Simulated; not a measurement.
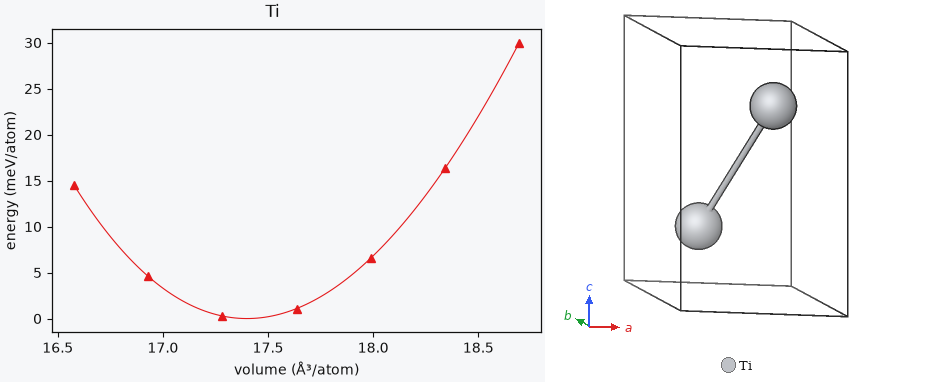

The picture above shows the energy against volume for Ti, space group P6_3/mmc (No. 194). The conventional cell is drawn beside the plot.

Cell as given: a = 2.950 Å, b = 2.950 Å, c = 4.680 Å, α = 90.00°, β = 90.00°, γ = 120.00°; 2 atoms.

Computed with an electronic-structure code: plane-wave DFT, no spin polarisation; energies at scaled volumes of the given cell, shape and fractions fixed, counted from the fit's minimum, third-order Birch-Murnaghan fit. Level: PBE.

- k mesh: 10×10×6
- occupations: Fermi–Dirac
- smearing width: 0.05 eV
- potentials: built-in PAW
- wave cutoff: 420 eV
- density cutoff: 1680 eV

Question: Give the fitted equation-of-state parameters.

Answer: A third-order Birch–Murnaghan fit gives V0 = 17.40 Å³/atom, B0 = 111 GPa and B′ = 3.5.

Note: the atomic fractions, and in a volume scan the shape, are frozen while scaling, which makes layered, chain and framework solids too stiff.

A run of the PBE equation of state behind this (2 atoms in its input) took 12 s (wall time) on one thread of Intel Xeon at 2.3 GHz. The host was shared, so the time is rough. The program was a development build.
